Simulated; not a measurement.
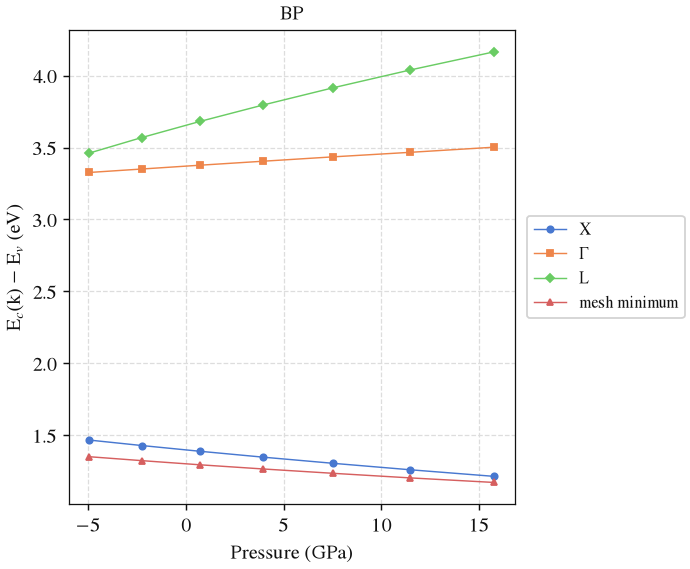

Lowest conduction level at each named k point, counted from the valence-band top at Γ, and the lowest one over the whole k mesh (the mesh minimum, which lies off these points).

System: zincblende BP, space group F-43m (No. 216), 2 atoms in the primitive cell. The cell is scaled uniformly. Method: RPBE, built-in PAW, no spin polarisation, no spin-orbit coupling, 10×10×10 k mesh, 420 eV cutoff, Fermi-Dirac smearing of 0.05 eV.

Question: How does each level move from −4.9 GPa to 15.8 GPa?

Answer: X falls by 0.26 eV, Γ rises by 0.17 eV, L rises by 0.71 eV and the mesh minimum falls by 0.18 eV.

Question: What are the pressure coefficients?

Answer: Straight lines through the points have slopes of −12 at X, +8 at Γ, +34 at L and −9 at the mesh minimum (meV per GPa).

The values:
| pressure | X (eV) | Γ (eV) | L (eV) | mesh minimum (eV) | volume (Å³/atom) |
| --- | --- | --- | --- | --- | --- |
| −4.9 GPa | 1.47 | 3.33 | 3.46 | 1.35 | 12.38 |
| −2.2 GPa | 1.43 | 3.35 | 3.57 | 1.32 | 12.15 |
| 0.7 GPa | 1.39 | 3.38 | 3.68 | 1.29 | 11.92 |
| 4.0 GPa | 1.35 | 3.40 | 3.80 | 1.27 | 11.68 |
| 7.5 GPa | 1.31 | 3.44 | 3.92 | 1.24 | 11.45 |
| 11.5 GPa | 1.26 | 3.47 | 4.04 | 1.20 | 11.21 |
| 15.8 GPa | 1.21 | 3.50 | 4.17 | 1.17 | 10.98 |

The PAW data sets were made with another functional. LDA, GGA and most meta-GGA functionals understate gaps.

Wall times with 2 atoms in the input: RPBE single point (6 runs), 0.95 to 1.2 s each on 2 threads of Intel Xeon Platinum 8259CL (Skylake/Cascade Lake); RPBE band structure, 1.7 s on 2 threads of Arm Neoverse V1. The times give a sense of scale, and aren't a controlled comparison. The hosts were shared with other jobs. The program was a development build.
